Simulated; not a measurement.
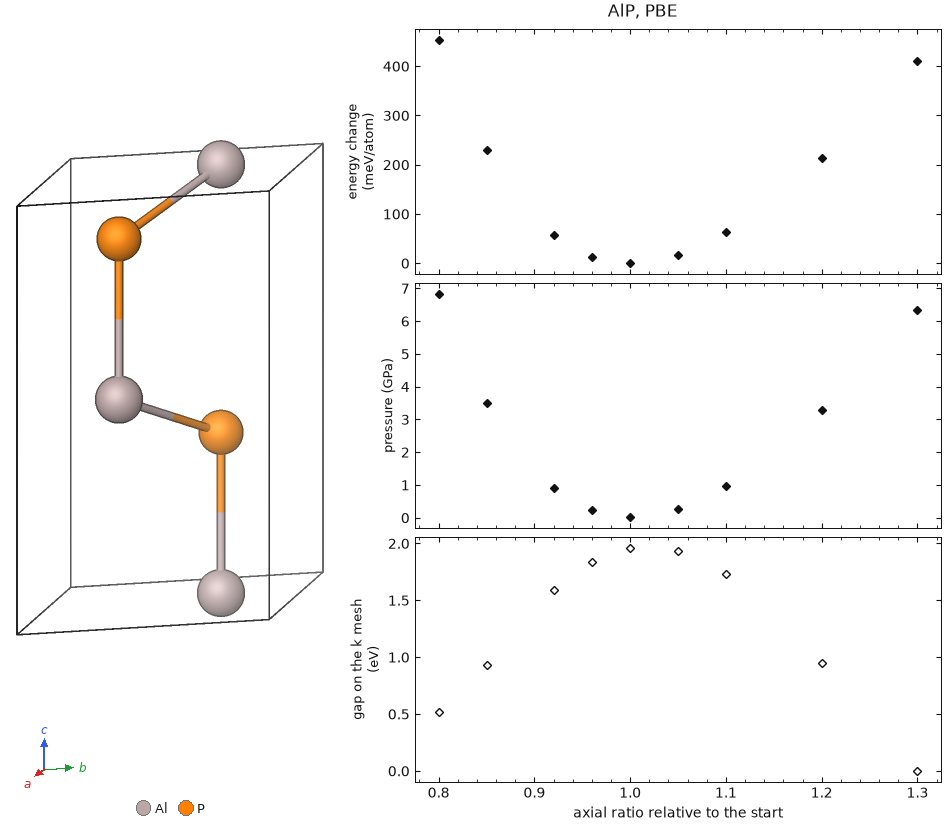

Computed with an electronic-structure code: deformation of a crystal at fixed volume, lengths along the axis scaled against those across it, fractional coordinates fixed, by plane-wave density functional theory with PAW datasets, free energies less that of the undisturbed cell, pressure positive in compression; scalar-relativistic. Level: PBE, no spin polarisation.

wave cutoff 420 eV; k mesh 12×12×6; occupations Gaussian; smearing width 0.05 eV; k shift (0, 0, 0) (mesh steps); start relaxed; path axial; axis direction (0, 0, 1) (Cartesian unit vector).

Structure:
```xyz
4
Lattice="3.8876 0.0000 0.0000 -1.9438 3.3668 0.0000 0.0000 0.0000 6.3808" Properties=species:S:1:pos:R:3 pbc="T T T"
Al    0.0000    2.2445    0.0003
Al    1.9438    1.1223    3.1907
P     0.0000    2.2445    2.3925
P     1.9438    1.1223    5.5829
```

Energy change, pressure and gap on the k mesh against relative axial ratio for AlP, space group P6_3mc (No. 186). The cell is drawn beside the plot.

The energy change is 453 meV/atom at relative axial ratio 0.80 and 410 meV/atom at 1.30; the lowest computed point is at relative axial ratio 1.00 (0 meV/atom), in a single well. The pressure goes from 6.831 GPa at relative axial ratio 0.80 to 6.351 GPa at 1.30, not monotonically, with a low of 0.021 GPa at 1.00. The gap on the k mesh is zero at relative axial ratio 1.30 and open elsewhere, at most 1.962 eV at 1.00.

Limits of the calculation: gap closes along the scan on a mesh chosen for the insulator; the atomic fractions, and in a volume scan the shape, are frozen while scaling, which makes layered, chain and framework solids too stiff.

Cost: 9 of the runs behind this (PBE single point; inputs of 4 atoms) took 5.9 to 11 s of wall time each (median 7 s), on one thread of Intel Xeon Platinum 8488C (Sapphire Rapids). Launch command: `dft run input.yaml --threads 1 --pin off --max-ram 2560MiB --backend cpu --events-out ev --progress --plain --runs-dir out`. The hosts were shared, and the program was a development build.
